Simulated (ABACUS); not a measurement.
Single-point calculation, with input and output: AlNi₃ (part 5 of 5)

The same run, continued: AlNi₃ (Pm-3m, 4 atoms in the cell); Kohn-Sham DFT of a periodic cell, PBEsol, DFT+U, PseudoDojo NC SR 0.4.1 PBEsol standard, spin-polarised (ABACUS 3.10.1); cutoff 1360.57 eV, 4×4×4 k-mesh, fermi-dirac of 0.05 eV, collinear spins. The structure derives from a Materials Project entry. It belongs to a series of runs on one base structure; here: hubbard_u = 6.

Geometry of the input (Å; fractional positions):
```
3.5231  0.0000  0.0000
0.0000  3.5231  0.0000
0.0000  0.0000  3.5231
Ni 0.5000  0.5000  0.0000
Ni 0.0000  0.5000  0.5000
Ni 0.5000  0.0000  0.5000
Al 0.0000  0.0000  0.0000
```

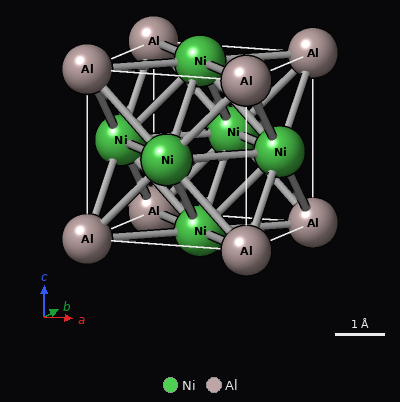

Fig. 1: The structure as given in the input (ball-and-stick view of the cell of the calculation, seen slightly off an axis). An atom can appear more than once, as a periodic image.

### Standard output
```
ABACUS v3.10.1

               Atomic-orbital Based Ab-initio Computation at UStc

%%%%%%%%%%%%%%%%%%%%%%%%%%%%%%%%%%%%%%%%%%%%%%%%%%%%%%%%%%%%%%%%%%%%%%%%%%%%%%%%%%%%%%%%%%%%%%%%%%%%%%%%%
 Warning: the number of valence electrons in pseudopotential > 10 for Ni: [Ar] 3d8 4s2
 Pseudopotentials with additional electrons can yield (more) accurate outcomes, but may be less efficient.
 If you're confident that your chosen pseudopotential is appropriate, you can safely ignore this warning.
%%%%%%%%%%%%%%%%%%%%%%%%%%%%%%%%%%%%%%%%%%%%%%%%%%%%%%%%%%%%%%%%%%%%%%%%%%%%%%%%%%%%%%%%%%%%%%%%%%%%%%%%%

 UNIFORM GRID DIM        : 45 * 45 * 45
 UNIFORM GRID DIM(BIG)   : 15 * 15 * 15
 ---------------------------------------------------------
 Self-consistent calculations for electrons
 ---------------------------------------------------------
 SPIN    KPOINTS         PROCESSORS  THREADS     NBASE
 2       128             4           4           91
 ---------------------------------------------------------
 Use Systematically Improvable Atomic bases
 ---------------------------------------------------------
 ELEMENT ORBITALS        NBASE       NATOM       XC
 Ni      3s2p2d1f-7au    26          3
 Al      2s2p1d-8au      13          1
 ---------------------------------------------------------
 Initial plane wave basis and FFT box
 ---------------------------------------------------------
 -------------------------------------------
 SELF-CONSISTENT :
 -------------------------------------------
 START CHARGE      : atomic
 ITER      TMAG       AMAG        ETOT/eV          EDIFF/eV         DRHO     TIME/s
 GE1      8.37e-01   1.13e+00  -1.37507938e+04   0.00000000e+00   4.4681e-02   3.50
 GE2      3.75e-01   8.70e-01  -1.37392504e+04   1.15433807e+01   4.9832e-02   3.60
 GE3      3.75e-01   7.78e-01  -1.37389940e+04   2.56362502e-01   2.6446e-02   3.56
 GE4      5.84e-01   8.69e-01  -1.37393136e+04  -3.19609703e-01   1.4603e-02   3.51
 GE5      7.35e-01   1.09e+00  -1.37392817e+04   3.19198158e-02   1.6364e-02   3.47
 GE6      7.88e-01   1.10e+00  -1.37393250e+04  -4.33414332e-02   1.5300e-02   3.49
 GE7      8.12e-01   1.07e+00  -1.37392648e+04   6.02357989e-02   2.1178e-02   3.51
 GE8      1.00e+00   1.40e+00  -1.37393612e+04  -9.64053613e-02   9.3698e-03   3.54
 GE9      1.12e+00   1.64e+00  -1.37394050e+04  -4.38372546e-02   6.1457e-03   3.54
 GE10     1.18e+00   1.89e+00  -1.37394082e+04  -3.12701050e-03   7.2276e-03   3.55
 GE11     1.20e+00   1.92e+00  -1.37394127e+04  -4.48944593e-03   2.1139e-03   3.50
 GE12     1.24e+00   2.08e+00  -1.37394222e+04  -9.56242026e-03   3.1344e-03   3.52
 GE13     1.26e+00   2.09e+00  -1.37394237e+04  -1.48248269e-03   1.1735e-03   3.51
 GE14     1.27e+00   2.12e+00  -1.37394253e+04  -1.62556649e-03   1.7549e-03   3.51
 GE15     1.26e+00   2.09e+00  -1.37389326e+04   4.92715925e-01   3.0898e-04   3.65
 SCF restart after this step!
 GE16     1.26e+00   2.08e+00  -1.37394257e+04  -4.93112521e-01   3.1050e-04   3.57
 GE17     1.26e+00   2.08e+00  -1.37394258e+04  -2.70512878e-05   1.1532e-04   3.53
 GE18     1.26e+00   2.07e+00  -1.37394258e+04  -1.05281683e-05   4.9903e-05   3.55
 GE19     1.26e+00   2.07e+00  -1.37394258e+04  -1.79849927e-06   2.8944e-05   3.56
 GE20     1.26e+00   2.07e+00  -1.37394258e+04  -1.56651343e-06   1.4431e-05   3.59
 GE21     1.26e+00   2.07e+00  -1.37394258e+04  -3.29442808e-07   2.7175e-06   3.60
 GE22     1.26e+00   2.07e+00  -1.37394258e+04  -1.11523471e-09   1.5048e-06   3.61
 GE23     1.26e+00   2.07e+00  -1.37394258e+04  -1.63031537e-09   4.9502e-07   3.60
----------------------------------------------------------------
 TOTAL-STRESS (KBAR)
----------------------------------------------------------------
       -14.0083816447        -0.0000000000         0.0000000001
        -0.0000000000       -14.0083818153        -0.0000000000
         0.0000000001        -0.0000000000       -14.0083817892
----------------------------------------------------------------
 TOTAL-PRESSURE: -14.008382 KBAR
```

### Results in brief

| quantity | value |
| --- | --- |
| outcome | converged |
| space group (tolerance 0.01 Å) | Pm-3m (221) |
| electrons treated | 57 |
| free energy | −13739.4258 eV |
| Fermi energy | 16.408 eV |
| gap on the k-point mesh | none (metallic) |
| net moment of the cell | 1.26 μB |
| integrated absolute moment | 2.07 μB |
| pressure | −1.40 GPa |
| largest force (length of the vector) | under 0.001 eV/Å |
| wall time | 92 s (CPU time 6.1 min) |
| peak memory | 1 GiB |

### Notes

Points of doubt noted for this run: home made orbitals.

Hardware used: 4 MPI ranks of Intel Xeon Platinum 8259CL (Skylake/Cascade Lake). The host was shared with other jobs.
